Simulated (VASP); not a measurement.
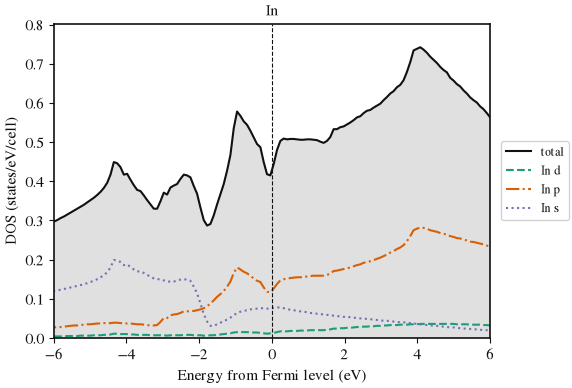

Density of states. Energies are counted from the Fermi level. The partial curves are projected inside the PAW spheres; the rest of the total lies in parts that aren't drawn and between the spheres.

The material is In, space group I4/mmm (No. 139), 1 atom in the primitive cell; a = 3.359 Å, c = 4.829 Å (tetragonal axes).

Level of theory: PBE, VASP PAW PBE potentials, release 64 (In_d), no spin polarisation, no spin-orbit coupling, 18×18×18 k mesh in the self-consistent step, 250 eV cutoff, Gaussian smearing of 0.1 eV; code VASP 6.6.1.

What is the density of states at the Fermi level?

It is a metal. The density of states at the Fermi level is about 0.45 per eV and cell (mean within 0.25 eV).

What carries the states at the Fermi level?

By projected weight, the states within 0.3 eV of the Fermi level are In p (59 %) and In s (35 %).

The density of states was taken on a 27×27×27 mesh with the tetrahedron method. Spin-orbit coupling is left out, which matters for In. The cell was derived from a database entry in an earlier step, so it needn't be the measured one.

Run time: the VASP run behind this needed 82 s of wall time on one MPI rank of Intel Xeon Platinum 8375C (Ice Lake). Command: `mpirun -np 1 vasp_std > vasp.out`. The host was shared with other jobs, which can slow a run.
